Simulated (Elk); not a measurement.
## Single-point calculation of MoPt$_{2}$ (part 2 of 2)

Continued. System: MoPt$_{2}$ (6 atoms in the cell). Method: DFT, PBEsol, all-electron APW+lo, core hole, Dirac cores, scalar-relativistic bands, no spin polarisation (Elk 11.2.3 (patched build)); R·Gmax 7, 10×10×10 k-mesh. The structure derives from an entry of the Crystallography Open Database. It belongs to a series of runs on one base structure; here: hole of 0.5 electron in 3d5/2 of atom 1 (Mo).

Geometry of the input (Å; fractional positions):
```
-1.3740  1.9575  4.1190
1.3740  -1.9575  4.1190
2.7480  3.9150  -8.2380
Mo 0.0000  0.0000  0.0000
Mo -0.0000  -0.0000  0.5000
Pt 0.6470  0.6470  0.0000
Pt 0.6470  0.6470  0.5000
Pt 0.3530  0.3530  -0.0000
Pt 0.3530  0.3530  0.5000
```

### INFO.OUT, continued
```
Charges :
 core                        :    247.5000000
 valence                     :    148.5000000
 interstitial                :    19.61027091
 muffin-tins (core leakage)
  species : 1 (Mo_h1)
   atom 1                    :    38.43171850     (  0.2523865368E-04)
  species : 2 (Mo)
   atom 1                    :    38.34503838     (  0.3614296120E-04)
  species : 3 (Pt)
   atom 1                    :    74.89182208     (  0.4480115286E-02)
   atom 2                    :    74.91466402     (  0.4480938887E-02)
   atom 3                    :    74.89182208     (  0.4480115286E-02)
   atom 4                    :    74.91466402     (  0.4480938887E-02)
 total in muffin-tins        :    376.3897291
 total calculated charge     :    395.9816897
 total charge                :    396.0000000
 error                       :   0.1831031456E-01

┌─────────────────┐
│ Loop number : 2 │
└─────────────────┘

Energies :
 Fermi                       :     0.41622778106420
 sum of occupied eigenvalues :     -50102.330136221
 electron kinetic            :      92751.500952559
 core electron kinetic       :      89293.790871242
 Coulomb                     :     -172963.29609980
 Coulomb potential           :     -140728.92242373
 nuclear-nuclear             :     -8377.9071916570
 electron-nuclear            :     -188627.53047871
 Hartree                     :      24042.141570567
 Madelung                    :     -102598.83488794
 xc potential                :     -2124.9086650512
 exchange                    :     -1622.8413923699
 correlation                 :     -26.511043522782
 electron entropic           :    -0.22691492620824E-02
 total energy                :     -81861.149852285

Charges :
 core                        :    247.5000000
 valence                     :    148.5000000
 interstitial                :    19.57029537
 muffin-tins (core leakage)
  species : 1 (Mo_h1)
   atom 1                    :    38.42271262     (  0.2520989399E-04)
  species : 2 (Mo)
   atom 1                    :    38.33718129     (  0.3610102015E-04)
  species : 3 (Pt)
   atom 1                    :    74.90660765     (  0.4470136261E-02)
   atom 2                    :    74.92829771     (  0.4471157757E-02)
   atom 3                    :    74.90660765     (  0.4470136261E-02)
   atom 4                    :    74.92829771     (  0.4471157757E-02)
 total in muffin-tins        :    376.4297046
 total calculated charge     :    395.9817309
 total charge                :    396.0000000
 error                       :   0.1826913311E-01

RMS change in Kohn-Sham potential (target) :   0.2216235260     (  0.1000000000E-05)
Absolute change in total energy (target)   :   0.4782696181     (  0.1000000000E-04)

[... loops left out ...]

┌──────────────────┐
│ Loop number : 22 │
└──────────────────┘

Energies :
 Fermi                       :     0.56062452336803
 sum of occupied eigenvalues :     -50067.955665888
 electron kinetic            :      92796.170842970
 core electron kinetic       :      89298.319258419
 Coulomb                     :     -173001.65694639
 Coulomb potential           :     -140689.42440208
 nuclear-nuclear             :     -8377.9071916570
 electron-nuclear            :     -188746.67799118
 Hartree                     :      24122.928236452
 Madelung                    :     -102656.94474535
 xc potential                :     -2174.7021067758
 exchange                    :     -1625.0154637387
 correlation                 :     -26.516182044710
 electron entropic           :    -0.27579183958136E-02
 total energy                :     -81857.020507121

Charges :
 core                        :    247.5000000
 valence                     :    148.5000000
 interstitial                :    17.83172391
 muffin-tins (core leakage)
  species : 1 (Mo_h1)
   atom 1                    :    38.55843085     (  0.2381005311E-04)
  species : 2 (Mo)
   atom 1                    :    38.48858433     (  0.3406259220E-04)
  species : 3 (Pt)
   atom 1                    :    75.27819111     (  0.4052210448E-02)
   atom 2                    :    75.28243935     (  0.4054459132E-02)
   atom 3                    :    75.27819111     (  0.4052210448E-02)
   atom 4                    :    75.28243935     (  0.4054459132E-02)
 total in muffin-tins        :    378.1682761
 total calculated charge     :    395.9834803
 total charge                :    396.0000000
 error                       :   0.1651968822E-01

RMS change in Kohn-Sham potential (target) :   0.1704137416E-07 (  0.1000000000E-05)
Absolute change in total energy (target)   :   0.3823079169E-05 (  0.1000000000E-04)

Convergence targets achieved

┌──────────────────┐
│ Loop number : 23 │
└──────────────────┘

Energies :
 Fermi                       :     0.56062452753505
 sum of occupied eigenvalues :     -50067.955662919
 electron kinetic            :      92796.170845290
 core electron kinetic       :      89298.319260518
 Coulomb                     :     -173001.65694800
 Coulomb potential           :     -140689.42440353
 nuclear-nuclear             :     -8377.9071916570
 electron-nuclear            :     -188746.67799304
 Hartree                     :      24122.928236700
 Madelung                    :     -102656.94474623
 xc potential                :     -2174.7021046786
 exchange                    :     -1625.0154637550
 correlation                 :     -26.516182044299
 electron entropic           :    -0.27579184271812E-02
 total energy                :     -81857.020506423

Charges :
 core                        :    247.5000000
 valence                     :    148.5000000
 interstitial                :    17.83172389
 muffin-tins (core leakage)
  species : 1 (Mo_h1)
   atom 1                    :    38.55843087     (  0.2381005444E-04)
  species : 2 (Mo)
   atom 1                    :    38.48858431     (  0.3406259191E-04)
  species : 3 (Pt)
   atom 1                    :    75.27819111     (  0.4052210460E-02)
   atom 2                    :    75.28243936     (  0.4054459143E-02)
   atom 3                    :    75.27819111     (  0.4052210460E-02)
   atom 4                    :    75.28243936     (  0.4054459143E-02)
 total in muffin-tins        :    378.1682761
 total calculated charge     :    395.9834803
 total charge                :    396.0000000
 error                       :   0.1651968827E-01

┌──────────────────────────────┐
│ Self-consistent loop stopped │
└──────────────────────────────┘

Warning : core states of species 3 leak from the muffin-tin :   0.4054459143E-02

Wrote STATE.OUT
```

### File EVALCORE.OUT
```
Species :    1 (Mo_h1), atom :    1
 n =  1, l =  0, k =  1 :   -727.4891781
 n =  2, l =  0, k =  1 :   -102.6117196
 n =  2, l =  1, k =  1 :   -94.40182610
 n =  2, l =  1, k =  2 :   -90.48966925
 n =  3, l =  0, k =  1 :   -17.17510455
 n =  3, l =  1, k =  1 :   -14.05565031
 n =  3, l =  1, k =  2 :   -13.40382889
 n =  3, l =  2, k =  2 :   -7.899301567
 n =  3, l =  2, k =  3 :   -7.774957802

Species :    2 (Mo), atom :    1
 n =  1, l =  0, k =  1 :   -727.0145420
 n =  2, l =  0, k =  1 :   -102.1123450
 n =  2, l =  1, k =  1 :   -93.90235190
 n =  2, l =  1, k =  2 :   -89.99018206
 n =  3, l =  0, k =  1 :   -16.83027687
 n =  3, l =  1, k =  1 :   -13.70719863
 n =  3, l =  1, k =  2 :   -13.06267762
 n =  3, l =  2, k =  2 :   -7.537883504
 n =  3, l =  2, k =  3 :   -7.415775450

Species :    3 (Pt), atom :    1
 n =  1, l =  0, k =  1 :   -2876.390505
 n =  2, l =  0, k =  1 :   -504.4107279
 n =  2, l =  1, k =  1 :   -483.4003352
 n =  2, l =  1, k =  2 :   -419.8857468
 n =  3, l =  0, k =  1 :   -117.9786431
 n =  3, l =  1, k =  1 :   -108.5575078
 n =  3, l =  1, k =  2 :   -94.59572773
 n =  3, l =  2, k =  2 :   -78.92168620
 n =  3, l =  2, k =  3 :   -75.91182661
 n =  4, l =  0, k =  1 :   -24.83395699
 n =  4, l =  1, k =  1 :   -20.83993049
 n =  4, l =  1, k =  2 :   -17.51115234
 n =  4, l =  2, k =  2 :   -10.97363301
 n =  4, l =  2, k =  3 :   -10.35461538
 n =  5, l =  0, k =  1 :   -3.085447308

Species :    3 (Pt), atom :    2
 n =  1, l =  0, k =  1 :   -2876.389560
 n =  2, l =  0, k =  1 :   -504.4097822
 n =  2, l =  1, k =  1 :   -483.3993889
 n =  2, l =  1, k =  2 :   -419.8848010
 n =  3, l =  0, k =  1 :   -117.9777127
 n =  3, l =  1, k =  1 :   -108.5565765
 n =  3, l =  1, k =  2 :   -94.59479766
 n =  3, l =  2, k =  2 :   -78.92075312
 n =  3, l =  2, k =  3 :   -75.91089405
 n =  4, l =  0, k =  1 :   -24.83303492
 n =  4, l =  1, k =  1 :   -20.83900848
 n =  4, l =  1, k =  2 :   -17.51023133
 n =  4, l =  2, k =  2 :   -10.97271241
 n =  4, l =  2, k =  3 :   -10.35369522
 n =  5, l =  0, k =  1 :   -3.084588715

Species :    3 (Pt), atom :    3
 n =  1, l =  0, k =  1 :   -2876.390505
 n =  2, l =  0, k =  1 :   -504.4107279
 n =  2, l =  1, k =  1 :   -483.4003352
 n =  2, l =  1, k =  2 :   -419.8857468
 n =  3, l =  0, k =  1 :   -117.9786431
 n =  3, l =  1, k =  1 :   -108.5575078
 n =  3, l =  1, k =  2 :   -94.59572773
 n =  3, l =  2, k =  2 :   -78.92168620
 n =  3, l =  2, k =  3 :   -75.91182661
 n =  4, l =  0, k =  1 :   -24.83395699
 n =  4, l =  1, k =  1 :   -20.83993049
 n =  4, l =  1, k =  2 :   -17.51115234
 n =  4, l =  2, k =  2 :   -10.97363301
 n =  4, l =  2, k =  3 :   -10.35461538
 n =  5, l =  0, k =  1 :   -3.085447308

Species :    3 (Pt), atom :    4
 n =  1, l =  0, k =  1 :   -2876.389560
 n =  2, l =  0, k =  1 :   -504.4097822
 n =  2, l =  1, k =  1 :   -483.3993889
 n =  2, l =  1, k =  2 :   -419.8848010
 n =  3, l =  0, k =  1 :   -117.9777127
 n =  3, l =  1, k =  1 :   -108.5565765
 n =  3, l =  1, k =  2 :   -94.59479766
 n =  3, l =  2, k =  2 :   -78.92075312
 n =  3, l =  2, k =  3 :   -75.91089405
 n =  4, l =  0, k =  1 :   -24.83303492
 n =  4, l =  1, k =  1 :   -20.83900848
 n =  4, l =  1, k =  2 :   -17.51023133
 n =  4, l =  2, k =  2 :   -10.97271241
 n =  4, l =  2, k =  3 :   -10.35369522
 n =  5, l =  0, k =  1 :   -3.084588715
```

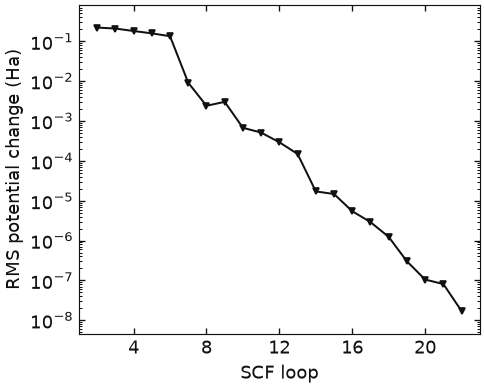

**Figure 1.** Convergence of the self-consistent field: RMS potential change against the SCF loop. The residual falls almost steadily, with no more than small rises.

### Key numbers

- outcome: converged
- space group (tolerance 0.01 Å): Immm (71)
- total energy: −81857.020506 hartree
- Fermi energy: 0.560625 hartree
- wall time: 13 min (CPU time 25 min)
- peak memory: 0.44 GiB

### Notes

The program warns: core states of species 3 leak from the muffin-tin. Spin–orbit coupling is left out, which matters for Pt.

Hardware used: 2 threads of Intel Xeon Platinum 8259CL (Skylake/Cascade Lake). The host was shared with other jobs.
